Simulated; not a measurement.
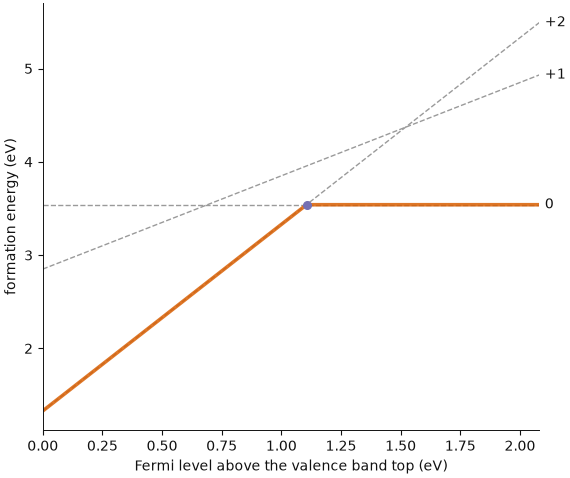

The figure shows the formation energy of each charge state against the Fermi level for vacancy (removed S) in ZnS. The thick line follows the lowest charge state; the axis spans the host's computed gap.

Cell as given: a = 3.844 Å, b = 3.844 Å, c = 6.305 Å, α = 90.00°, β = 90.00°, γ = 120.00°; 4 atoms.

Method: charge states of a point defect in a periodic supercell, each relaxed, energies over the elements' standard states with the Fermi level at the host's valence band top, point-charge and potential alignment terms added, no band filling term, levels over that top; plane waves with PAW datasets; energies extrapolated to zero smearing. Level: PBE, allowed.

```tsv
setting	value
host atoms in supercell	48
wave cutoff	420 eV
k mesh	2×2×2
occupations	Gaussian
smearing width	0.01 eV
k shift	(0.5, 0.5, 0.5) (mesh steps)
start displacement	0 Å
defect kind	vacancy
removed element	S
added element	none
defect place	(0.3333, 0.6667, 0.3747) (fraction of the host cell vector)
host gap	2.081 eV
static dielectric xx yy zz	(9, 9, 9.61)
```

Q: At which Fermi levels does the stable charge change?

A: The stable charge changes at 1.11 eV (+2/0) above the valence band top.

Q: Which charge is stable in p-type, intrinsic and n-type conditions?

A: Of the charges run, the lowest is +2 at the valence band top, +2 at mid-gap and 0 at the conduction band bottom, 2.08 eV higher.

Q: Is any charge state skipped?

A: Charge +1 is never the lowest although its neighbours on both sides are, a negative-U behaviour.

Q: What is the formation energy at mid-gap?

A: With the Fermi level at mid-gap the formation energy is 3.4 eV against the elements' standard states.

Note: a crossing between the sampled k points may be missed; charged cell in a neutralising background; coarse k mesh; small supercell; symmetry that the supercell leaves at the site kept.

Wall time of the runs: PBE single point (48 atoms), 28 s; PBE relaxation (3 runs, 47 atoms), 3.7 to 9.2 min each. They ran on 4 threads of Intel Xeon Platinum 8259CL (Skylake/Cascade Lake). Launch command: `dft run input.yaml --threads 4 --pin off --max-ram 10240MiB --backend cpu --events-out ev --progress --plain --runs-dir out`. Each time covers all that its run computed. The machines were shared, so the times are rough. The program was a development build.
